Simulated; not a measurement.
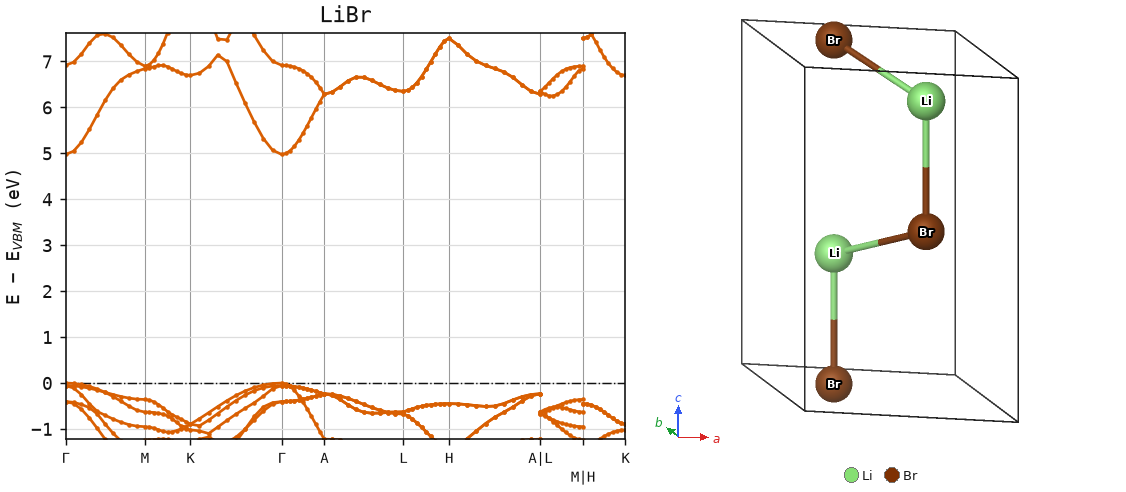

Band structure, beside the structure. Energies are counted from the top of the valence band.

Structure: wurtzite LiBr, space group P6_3mc (No. 186), 4 atoms in the cell, relaxed with r2SCAN; a = 4.157 Å, c = 6.689 Å (hexagonal axes).

Computed with an electronic-structure code: PBE, built-in PAW set, no spin polarisation, no spin-orbit coupling, 12×12×4 k mesh, 420 eV cutoff.

**Is there a gap? Give its size, its kind and where the band edges lie.**

The bands leave a gap. The gap along this path is 4.98 eV and direct: both edges lie at Γ.

**How many bands meet at the valence-band top?**

The top valence level at Γ is a single band, not degenerate (spin aside). The next level lies only 0.06 eV lower.

**What are the direct gaps at K, L and A?**

The direct gaps are 7.59 eV at K, 6.98 eV at L and 6.52 eV at A.

Spin-orbit coupling is left out, which matters for Br. LDA, GGA and most meta-GGA functionals understate gaps. The usual form of LiBr is rocksalt.

The PBE band structure behind this (4 atoms in its input) needed 14 s of wall time on 2 threads of Arm Neoverse N1, with a peak memory of 0.39 GiB. The host was shared with other jobs. The program was a development build.
